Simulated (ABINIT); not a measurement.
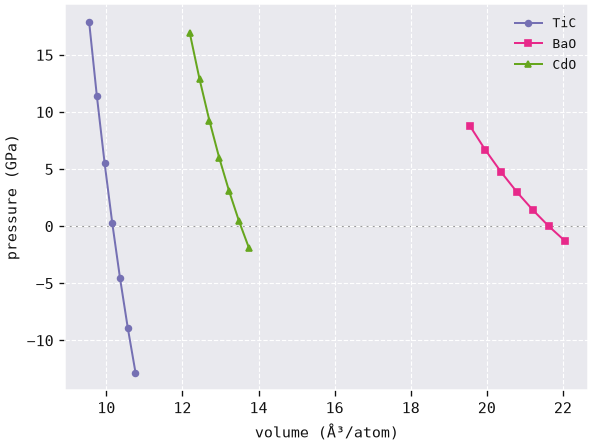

The plot gives the computed pressure against volume, with one curve for each compound, for BaO, CdO and TiC (all in space group Fm-3m (No. 225)).

Computed with ABINIT 10.8.3: plane-wave DFT, no spin polarisation; energies at scaled volumes of the given cell, shape and fractions fixed, counted from the fit's minimum, third-order Birch-Murnaghan fit. Level: PBE.

- occupations: Fermi–Dirac
- smearing width: 0.05 eV
- potentials: unnamed-code NC PBE

Settings that differ: TiC: wave cutoff 1140 eV, k mesh 11×11×11; BaO: wave cutoff 1250 eV, k mesh 8×8×8; CdO: wave cutoff 1250 eV, k mesh 8×8×8.

Order the curves by fitted equilibrium volume, smallest first.

TiC 10.169, CdO 13.539, BaO 21.635 Å³/atom.

Order the curves by fitted bulk modulus, smallest first.

BaO 69.2, CdO 126.3, TiC 251.0 GPa.

For TiC: read off the course of the pressure.

It falls from 17.91 GPa at volume 9.55 Å³/atom to −12.81 GPa at 10.77 Å³/atom, and changes sign near 10.17 Å³/atom.

For BaO: read off the course of the pressure.

It falls from 8.82 GPa at volume 19.55 Å³/atom to −1.26 GPa at 22.04 Å³/atom, and changes sign near 21.63 Å³/atom.

For CdO: read off the course of the pressure.

It falls from 16.96 GPa at volume 12.19 Å³/atom to −1.89 GPa at 13.75 Å³/atom, and changes sign near 13.54 Å³/atom.

Limits of the calculation: pressures at fixed basis lie under the slope of the energies.

Time and hardware: 3 timed runs behind this (PBE equation of state; inputs of 2 atoms) needed 4.5 to 7.1 min of wall time each, on one thread of Arm Neoverse V1 or Arm Neoverse V2. Launch command: `abinit run.abi > log 2>&1`. The hosts were shared with other jobs.
